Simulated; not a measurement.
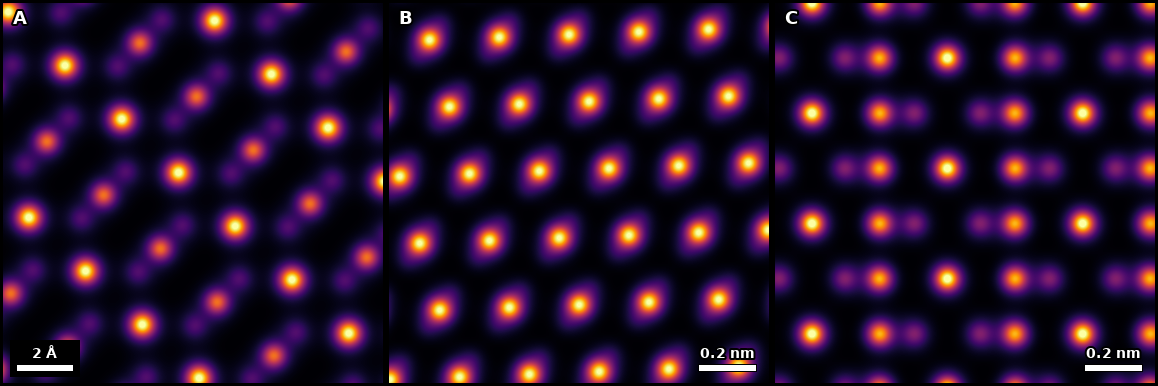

Three views of LuSi₂Rh₂ (I4/mmm, No. 139) along different zone axes. Simulated as the projected potential of neutral atoms (B = 0.8 Å²) blurred by a 0.50 Å probe, the thin-sample limit of integrated differential phase contrast. Structure used: the end point of a relaxation with DFT, PAW plane waves, r2scan.

```cif
data_structure
_symmetry_space_group_name_H-M 'P 1'
_symmetry_Int_Tables_number 1
_cell_length_a 4.0095
_cell_length_b 4.0095
_cell_length_c 9.8351
_cell_angle_alpha 90.000
_cell_angle_beta 90.000
_cell_angle_gamma 90.000
_cell_volume 158.11
loop_
_atom_site_label
_atom_site_type_symbol
_atom_site_fract_x
_atom_site_fract_y
_atom_site_fract_z
_atom_site_occupancy
Rh1 Rh 0.50000 0.00000 0.75000 1
Rh2 Rh 0.00000 0.50000 0.75000 1
Lu1 Lu 0.00000 0.00000 0.00000 1
Si1 Si 0.50000 0.50000 0.87929 1
Si2 Si 0.00000 0.00000 0.62071 1
Rh3 Rh 0.00000 0.50000 0.25000 1
Rh4 Rh 0.50000 0.00000 0.25000 1
Lu2 Lu 0.50000 0.50000 0.50000 1
Si3 Si 0.00000 0.00000 0.37929 1
Si4 Si 0.50000 0.50000 0.12071 1
```

> Match the panels to the zone axes [100], [110] and [201].

A is [110]: projected cell 2.84 × 4.92 Å, 90°, plane group p2mm. B is [201]: projected cell 2.54 × 2.54 Å, 104°, plane group c2mm. C is [100]: projected cell 4.01 × 5.31 Å, 112°, plane group c2mm.

Time and hardware: the run behind this (5 atoms in its input) took 1.8 min on 2 threads (processor not recorded). Command: `dft run input.yaml --threads 2 --pin off --max-ram 3584MiB --backend cpu --events-out ev --progress --plain --runs-dir out`. The program was a development build.
